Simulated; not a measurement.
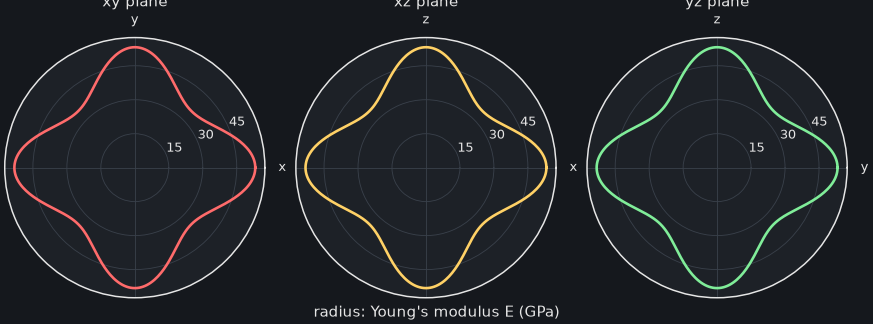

Plotted: Young's modulus as a function of direction in the xy, xz and yz planes.

Calculation: all-electron LAPW DFT, no spin polarisation; elastic constants in Voigt order on the axes of the given cell. Level: PBEsol.

Question: For which of these solids was it computed?
A. NaCl, Fm-3m (No. 225), 21.8 Å³/atom
B. AlN, F-43m (No. 216), 10.4 Å³/atom
C. BP, F-43m (No. 216), 11.7 Å³/atom

Answer: A, NaCl: E along x, y, z: 53.2, 53.2, 53.2 GPa. The others give: AlN, E along x, y, z: 175, 175, 175 GPa; BP, E along x, y, z: 310, 310, 310 GPa.

Time and hardware: 3 timed runs behind this (PBEsol elastic-constant) needed 13 to 43 s of wall time each, on one thread of various Arm Neoverse and Intel Xeon processors. Shared hosts; development build.
